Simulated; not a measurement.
Here is a crystal structure:

```yaml
crystal:
  lattice:
    - [5.83841, 0.00000, 0.00000]
    - [0.00000, 5.83841, 0.00000]
    - [0.00000, 0.00000, 5.83841]
  atoms:
    - { symbol: Hg, position: [0.00000, 0.00000, 0.00000] }
    - { symbol: S, position: [0.25000, 0.25000, 0.25000] }
    - { symbol: Hg, position: [0.00000, 0.50000, 0.50000] }
    - { symbol: S, position: [0.25000, 0.75000, 0.75000] }
    - { symbol: Hg, position: [0.50000, 0.00000, 0.50000] }
    - { symbol: S, position: [0.75000, 0.25000, 0.75000] }
    - { symbol: Hg, position: [0.50000, 0.50000, 0.00000] }
    - { symbol: S, position: [0.75000, 0.75000, 0.25000] }
```

**Characterise the structure given above.**

Its composition is HgS. The symmetry is that of F-43m (No. 216), on a face-centred cubic lattice. The structure is of the kind named zinc blende (sphalerite type). Atoms per cell: 8 (4 Hg, 4 S). Around each Hg lie four S in a tetrahedral arrangement at 2.53 Å. S bonds to four Hg in a tetrahedral arrangement at 2.53 Å. The bonds build a three-dimensional framework.

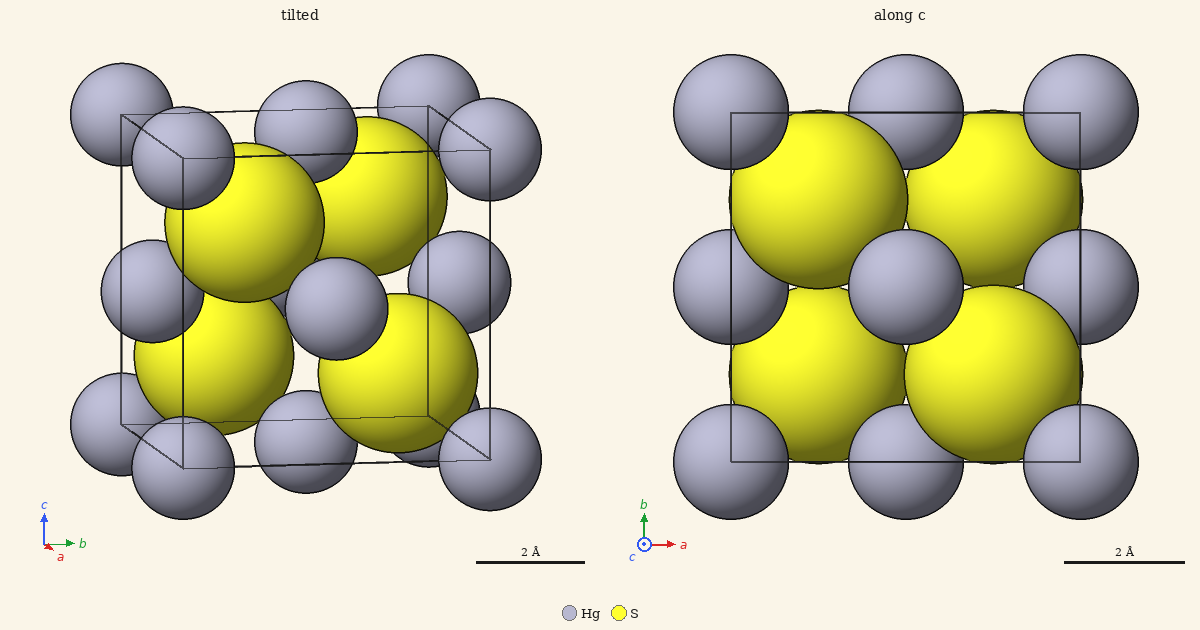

An orthographic space-filling view of the structure, slightly off an axis and along the c axis. Lines trace the edges of the conventional unit cell. Colours: mercury light grey, sulfur yellow.

The model was built from a structure as deposited in the Crystallography Open Database. The cell was then strained or its atoms displaced on purpose. The program was used for an electronic-structure calculation on it.

The run behind this (2 atoms in its input) needed 16 s on one thread of Intel Xeon Platinum 8488C (Sapphire Rapids), with a peak memory of 0.32 GiB. Command: `dft run input.yaml --threads 1 --pin off --max-ram 3072MiB --backend cpu --events-out ev --progress --plain --runs-dir out`. The host was shared, so the time is rough. The program was a development build.
